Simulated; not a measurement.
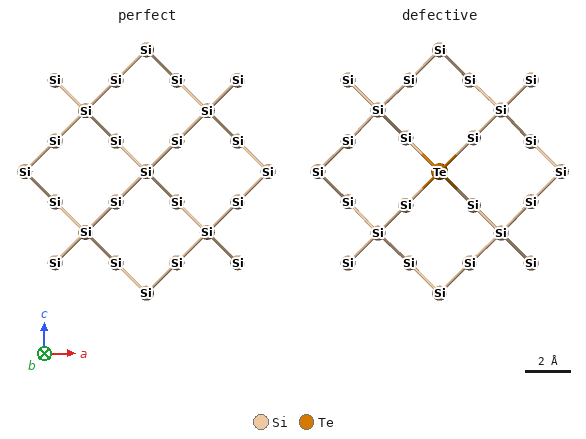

Left: perfect Si. Right: the same region with one point defect, after relaxing the atoms in a supercell of 32 sites. The picture is a ball-and-stick view of the atoms within 6.0 Å of one point, in a slice 3.4 Å thick across the line of sight, seen along the b axis.

Theory: DFT PBE, scalar-relativistic, plane waves, PAW. Set-up: plane-wave cutoff 420 eV; k-point mesh 3 × 3 × 3; occupations gaussian; smearing width 0.01 eV; no spin polarisation. The cell is small and the k-mesh coarse, so the numbers are rough. A uniform background neutralises the charged cell. The axes drawn are those of the host's conventional cell.

Q: Which defect is it?

A: A silicon atom is replaced by tellurium.

The charge state of the cell is +2.

Q: How does the lattice respond?

A: In the host the Si atom has 4 Si at 2.37 Å; the Te atom ends with 4 Si at 2.63 Å. Of the host's atoms, a silicon atom moves furthest from its site, by 0.26 Å.

Wall times with 32 atoms in the input, where recorded: PBE single point, 39 s; PBE relaxation, 3.3 min. They ran on 4 threads of Intel Xeon at 2.1 GHz (Emerald Rapids). This isn't a like-for-like benchmark. The machines were shared, and the program was a development build.
